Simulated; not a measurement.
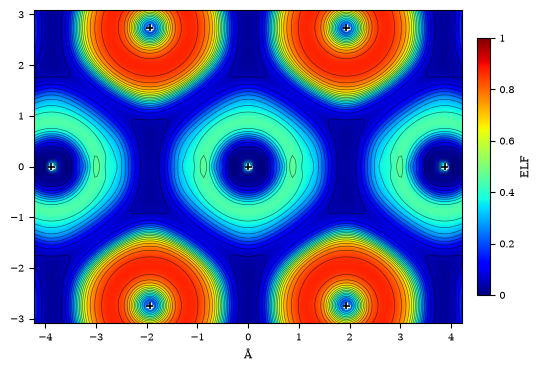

The electron localisation function on a plane through atoms (crosses mark nuclei in the plane).

All numbers below come from DFT PBE+D3(BJ), scalar-relativistic, plane waves, PAW.

Candidates:
A. MgH₂O₂, a = 3.14 Å, b = 3.14 Å, c = 4.53 Å, α = 90.00°, β = 90.00°, γ = 120.00°. Space group P-3m1; changed on purpose from its base cell (volume × 0.97, shape and atoms relaxed).
B. Pb, a = 3.46 Å, b = 3.46 Å, c = 6.95 Å, α = 120.01°, β = 120.01°, γ = 60.21°. Space group I4/mmm; a structure from a database of computed crystals, not necessarily the ambient phase; changed on purpose from its base cell (volume × 0.97, shape and atoms relaxed).
C. TlCl, a = 3.88 Å, b = 3.88 Å, c = 3.88 Å, α = 90.00°, β = 90.00°, γ = 90.00°. Space group Pm-3m; changed on purpose from its base cell (volume × 0.97); computed pressure about 3 GPa in this cell.

> Which system is this?

Candidate C: TlCl on the (101) plane of the conventional cell, which holds Tl and Cl. Tl–Cl (3.36 Å): the ELF is about 0.10 at the midpoint: no shared electron pair shows on this line.

Wall time of the runs: PBE+D3(BJ) single point (2 atoms), 2.7 s; PBE+D3(BJ) fixed-volume relaxation (2 runs, 2 to 5 atoms), 15 to 50 s each. They ran on one thread of Arm Neoverse V1. This isn't a like-for-like benchmark. The hosts were shared, so the times are rough. The program was a development build.
